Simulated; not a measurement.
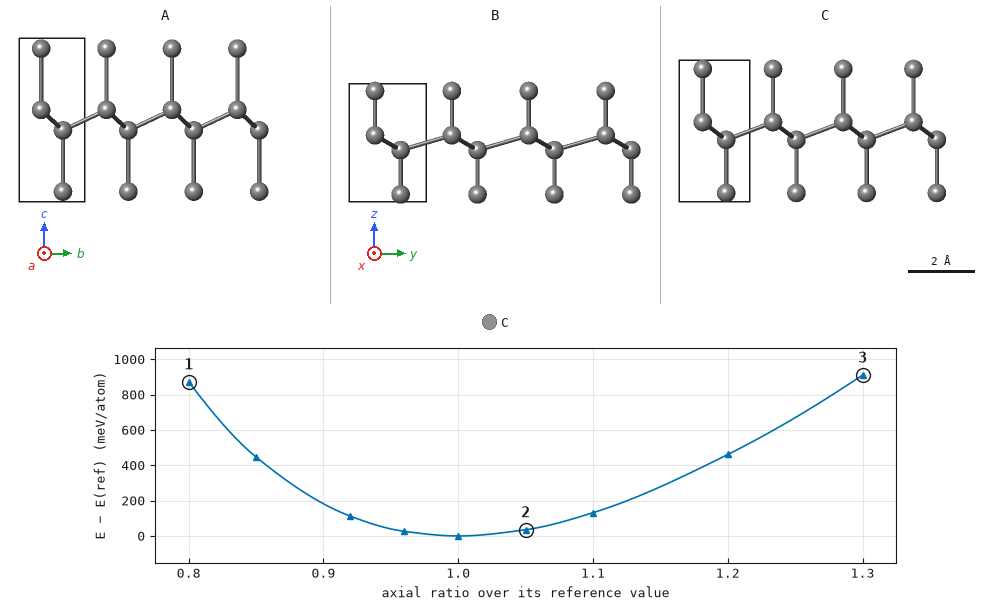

Energy scan for crystalline C (P6_3/mmc), in which the ratio of the cell's length along z to its lengths across, counted as 1 for the reference, is changed at fixed volume (a c/a path), with the atoms kept at their fractional coordinates. x, y and z are the Cartesian axes of the input. The frames are shuffled; the numbered points of the plot belong to them. A ball-and-stick model of the cell of the calculation, repeated 2 × 4 × 1 with one cell outlined, seen along the a axis.

Computed with DFT PBEsol, scalar-relativistic, plane waves, PAW. Settings: plane-wave cutoff 420 eV; k-point mesh 12 × 12 × 6; occupations gaussian; smearing width 0.05 eV; no spin polarisation. Energies (free energies at the smearing named) are counted from the relaxed crystal.

Which frame belongs to which numbered point?

Answer. Point 1 is frame B (the relative ratio 0.80, 873 meV/atom); 2 is frame C (the relative ratio 1.05, 35 meV/atom); 3 is frame A (the relative ratio 1.30, 911 meV/atom). Of the computed points the lowest is at the relative ratio 1.00, 0 meV/atom. The distortion keeps the space group P6_3/mmc. At the relative ratio 1.30 the cell of the drawing goes a 2.499 → 2.290 Å, b 2.499 → 2.290 Å, c 4.161 → 4.956 Å. The band gap on the mesh, 3.05 eV in the reference, closes at 1.20, 1.30.

Time and hardware: 9 of the runs behind this (PBEsol single point; inputs of 4 atoms) took 1.2 to 1.8 s of wall time each (median 1.3 s), on one thread of Intel Xeon Platinum 8259CL (Skylake/Cascade Lake). Launch command: `dft run input.yaml --threads 1 --pin off --max-ram 2560MiB --backend cpu --events-out ev --progress --plain --runs-dir out`. The hosts were shared, and the program was a development build.
